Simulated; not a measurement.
Input

```
crystal:
  lattice:
    - [2.4656963732, -7.7612e-06, 0.0]
    - [1.2328554421, 2.1353515083, 0.0]
    - [0.0, 0.0, 32.6000552997]
  atoms:
    - { symbol: C, position: [0.1656234911, 0.1656234911, 0.4493865889] }
    - { symbol: C, position: [0.4989568501, 0.4989568501, 0.4493861648] }
    - { symbol: C, position: [0.4989568245, 0.4989568245, 0.5506138352] }
    - { symbol: C, position: [0.8322901834, 0.8322901834, 0.5506134111] }
  periodic: [true, true, false]
basis:
  ecutwfc: 420
kpoints:
  mp_grid: { grid: [21, 21, 1] }
  band_path:
    path:
      - [0, 0, 0]
      - [0.5, 0, 0]
      - [0.6666666666667, 0.3333333333333, 0]
      - [0, 0, 0]
    npoints: 8
hamiltonian:
  xc: pbe
  dispersion: d3bj
scf:
  occupations: { method: gaussian, width: 0.1 }
output:
  forces: true
  stress: true
  eigenvalues: true
  write_density: true
  write_potential: true
  elf: true
  volumetric_format: npy
relax:
  adjacent_minimum: "off"
  f_tol: 0.01
  max_steps: 50
  constraints: [{ sites: [0, 2], fix: xy }]
```

Command:

```sh
dft run input.yaml --threads 1 --pin off --max-ram 3072MiB --backend cpu --events-out ev --progress --plain --runs-dir out
```

The fields are those of the relaxed geometry.

Level of theory: DFT PBE+D3(BJ), scalar-relativistic, plane waves, PAW.

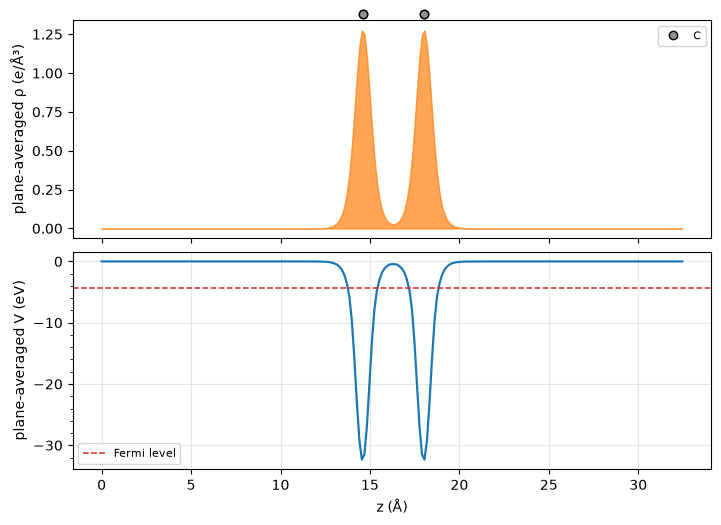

C (slab). Plane average of the electrostatic potential energy of an electron and of the valence charge density (pseudo) across the slab. Circles mark the heights of the atoms.

The density is the valence pseudo-density of a PAW calculation; it isn't the true density close to the nuclei.

How far above the Fermi level of the calculation is the vacuum level?

4.3 eV.

How thick is the slab, and how wide the vacuum?

The outermost nuclei are 3.4 Å apart, in 2 atomic planes; the rest of the cell's height, 29.2 Å, is vacuum.

Timing: the PBE+D3(BJ) relaxation behind this (4 atoms in its input) took 70 s on one thread (processor not recorded). The program was a development build.
